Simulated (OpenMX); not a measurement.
**A series of single points on ScAl3**

System: ScAl3 (Pm-3m, 4 atoms in the cell).
Method: Kohn-Sham DFT of a periodic cell, PBE, OpenMX 2013 PBE set, no spin polarisation (OpenMX 3.8.5).

The 7 runs differ only in the geometry, by an even scaling of the cell at fixed fractional positions. The structure derives from a Materials Project entry.

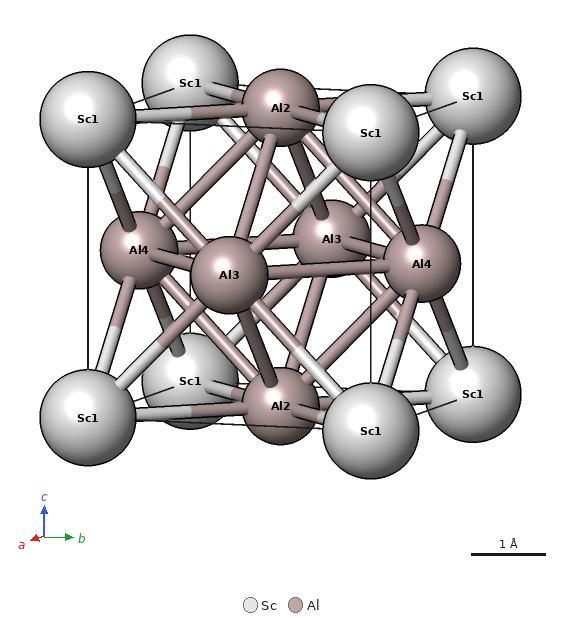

Figure 1. The structure of run 4 (ball-and-stick view of the cell of the calculation, seen slightly off an axis; atoms are numbered from 1 in the order of the input). An atom can appear more than once, as a periodic image.

### Input of run 4
```
System.CurrrentDirectory             ./
System.Name                          ScAl3
DATA.PATH                            ./DFT_DATA13
level.of.stdout                      1
level.of.fileout                     0
Species.Number                       2
<Definition.of.Atomic.Species
  Sc  Sc7.0-s2p2d1           Sc_PBE13
  Al  Al7.0-s2p1d1           Al_PBE13
Definition.of.Atomic.Species>

Atoms.Number                         4
Atoms.SpeciesAndCoordinates.Unit     FRAC
<Atoms.SpeciesAndCoordinates
    1  Sc    0.0000000000    0.0000000000    0.0000000000   5.500  5.500
    2  Al    0.5000000000    0.5000000000    0.0000000000   1.500  1.500
    3  Al    0.0000000000    0.5000000000    0.5000000000   1.500  1.500
    4  Al    0.5000000000    0.0000000000    0.5000000000   1.500  1.500
Atoms.SpeciesAndCoordinates>

Atoms.UnitVectors.Unit               Ang
<Atoms.UnitVectors
     4.0878065700    0.0000000000    0.0000000000
     0.0000000000    4.0878065700    0.0000000000
     0.0000000000    0.0000000000    4.0878065700
Atoms.UnitVectors>

scf.XcType                           GGA-PBE
scf.SpinPolarization                 off
scf.ElectronicTemperature            580.226
scf.energycutoff                     400.0
scf.maxIter                          100
scf.EigenvalueSolver                 band
scf.Kgrid                            7 7 7
scf.Mixing.Type                      rmm-diisk
scf.Init.Mixing.Weight               0.05
scf.Min.Mixing.Weight                0.001
scf.Max.Mixing.Weight                0.3
scf.Mixing.History                   25
scf.Mixing.StartPulay                8
scf.criterion                        1.0e-8
scf.stress.tensor                    on
MD.Type                              nomd
Band.dispersion                      on
Band.Nkpath                          6
<Band.kpath
   16   0.000000  0.000000  0.000000    0.000000  0.500000  0.000000  G X
   16   0.000000  0.500000  0.000000    0.500000  0.500000  0.000000  X M
   22   0.500000  0.500000  0.000000    0.000000  0.000000  0.000000  M G
   27   0.000000  0.000000  0.000000    0.500000  0.500000  0.500000  G R
   22   0.500000  0.500000  0.500000    0.000000  0.500000  0.000000  R X
   16   0.500000  0.500000  0.000000    0.500000  0.500000  0.500000  M R
Band.kpath>
```

Command:
```bash
openmx ScAl3.dat -nt 1 > ScAl3.std
```

Lattice vectors (Å) and fractional positions of run 4:
```
   4.087807    0.000000    0.000000
   0.000000    4.087807    0.000000
   0.000000    0.000000    4.087807
Sc  0.000000  0.000000  0.000000
Al  0.500000  0.500000  0.000000
Al  0.000000  0.500000  0.500000
Al  0.500000  0.000000  0.500000
```

Run 2 has the same physical settings and fractional positions; its lattice vectors (Å) are:
```
   4.032559    0.000000    0.000000
   0.000000    4.032559    0.000000
   0.000000    0.000000    4.032559
```

### Results, with one run withheld

```csv
run,volume per atom (Å³),"free energy per atom, from the lowest run given (meV)"
1,16.052,31.13
2,16.394,?
3,16.735,6.61
4,17.077,1.31
5,17.419,0.00
6,17.760,2.32
7,18.102,7.95
```

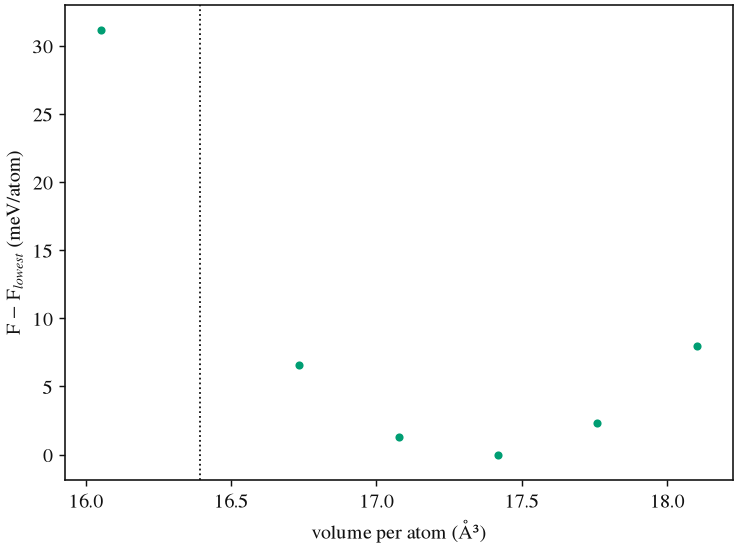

Figure 2. Free energy per atom of the runs given; the dotted line marks run 2.

Estimate the energy of run 2 from the others.

A cubic polynomial in V^(−2/3) (the Birch–Murnaghan form), fitted to the 6 runs given, misses them by at most 0.02 meV per atom. With x = V^(−2/3) − 0.15026 Å⁻², it reads F = 0.56964 + 1091 x + 4.8292e+05 x² + 3.6069e+05 x³ (meV per atom). At run 2 it gives 16.38 meV per atom, and the run itself gives 16.38. The fit has its minimum at 17.364 Å³ per atom, where V d²F/dV² gives 87.9 GPa: the bulk modulus at this level, since symmetry fixes the shape and the positions.

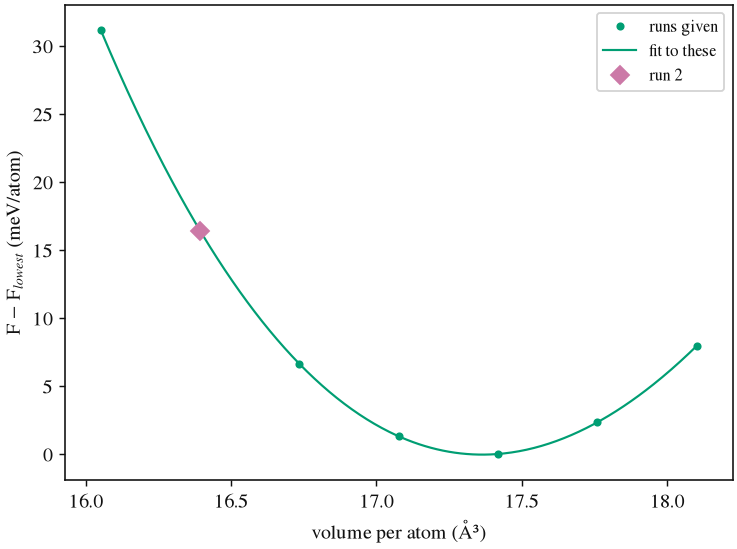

Figure 3. The fit and the withheld run.

### Some lines of the output (run 2)
```
[...]
  Cell_Volume =    442.525959448602 (Bohr^3)
        Total energy (Hartree) at MD = 1
   kloop=0
   kloop=1
   kloop=171
```

Notes: With a small basis of atomic orbitals these values can differ much from converged plane-wave results.

Wall times with 4 atoms in the input: PBE single point (6 runs), 57 to 65 s each; PBE band structure, 68 s. They ran on one thread of Arm Neoverse V2. The times give a sense of scale, and aren't a controlled comparison. The hosts were shared with other jobs.
